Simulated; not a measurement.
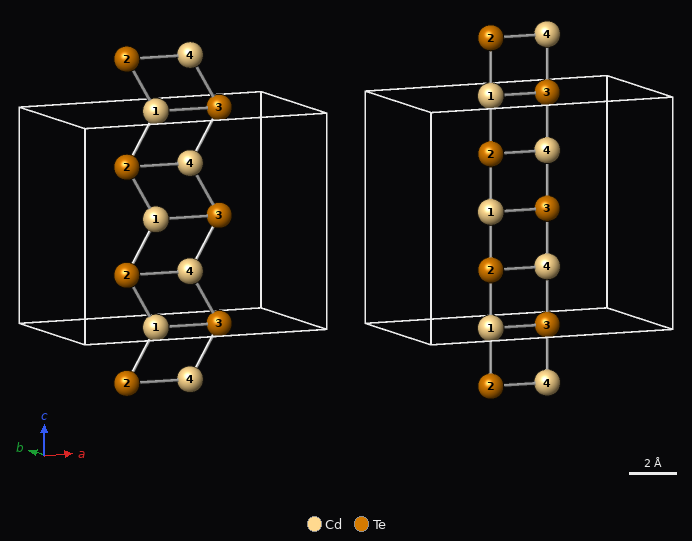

Two geometries of a wire of composition CdTe, drawn at one scale. One is the start of a relaxation, the other its converged end. Style: ball-and-stick. Shown: the 2 repeat of the cell, with the vacuum cut short, slightly off an axis.

Theory: DFT PBEsol, scalar-relativistic, plane waves, PAW. Set-up: plane-wave cutoff 420 eV; k-point mesh 1 × 1 × 13; occupations gaussian; smearing width 0.05 eV; collinear spin; cell relaxed at fixed a, b, alpha, beta, gamma; force threshold 0.01 eV/Å; at most 45 steps.

Which of the two is the end point?

The left one is the relaxed one. Case: ladder chain of atoms. After 11 accepted moves (13 points after the start) the energy has fallen by 1.555 eV per cell of the calculation. Largest force component: 1.6 eV/Å at the start, 0.0071 eV/Å at the end. The line search rejected the trial step at point 4 of the run, counted from 0. At 1 point the geometry stayed and the basis and grid were re-selected for the new cell (energy shift of 1.7 meV per cell of the calculation at most each time). The largest moves relative to the layer's centre, 0.85 Å, are those of Te2 and Te3. By element the largest moves are Te 0.85 Å, Cd 0.52 Å. Along the periodic axis the drawn cell goes c 10.116 → 9.416 Å (−6.9 %). Some distances before and after: Cd1–Cd4 3.667 → 2.852 Å, Cd1–Te3 2.655 → 2.980 Å, Cd1–Te2 2.529 → 2.724 Å. Among the angles between lasting bonds that change: Te2–Cd1–Te2 180.0° → 119.6°, Cd1–Te2–Cd1 180.0° → 119.6°, Te2–Cd1–Te3 90.0° → 120.2°. The program noted that the starting moments weren't kept.

The PBEsol cell relaxation behind this (4 atoms in its input) needed 3.5 min on 2 threads of Arm Neoverse V2, with a peak memory of 0.92 GiB. The command was `dft run input.yaml --threads 2 --pin off --max-ram 5120MiB --backend cpu --events-out ev --progress --plain --runs-dir out`. The host was shared with other jobs. The program was a development build.
